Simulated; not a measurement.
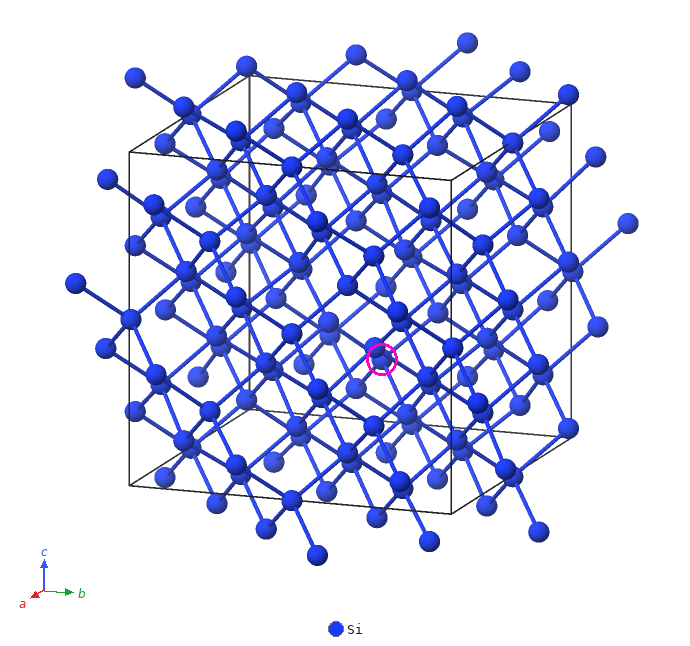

The figure gives a ball-and-stick picture of the atoms, viewed slightly off an axis. Atoms at the boundary of the drawn cell (a repeat of the simulation cell) (the box) are drawn once for each face, edge or corner they touch. The first bonded neighbours in the surrounding cells are also shown.

Edges and angles: a = 10.940 Å, b = 10.940 Å, c = 10.940 Å, α = 90.00°, β = 90.00°, γ = 90.00°.

The composition is Si.

Question: How far does the bonding extend?

Answer: The bonds build a three-dimensional framework.

Question: What element is marked by the ring, and how is it coordinated?

Answer: It is a silicon atom, bonded to four Si in a tetrahedral arrangement at about 2.4 Å.

The structure was taken from a structure listed in the Materials Project, repeated into a supercell with a point defect put in. The atoms were relaxed in a fixed cell with DFT PBE, scalar-relativistic, plane waves, PAW.

The PBE relaxation behind this (31 atoms in its input) took 3.1 min on 8 threads of Arm Neoverse V1, with a peak memory of 2.4 GiB. The host was shared, so the time is rough. The program was a development build.
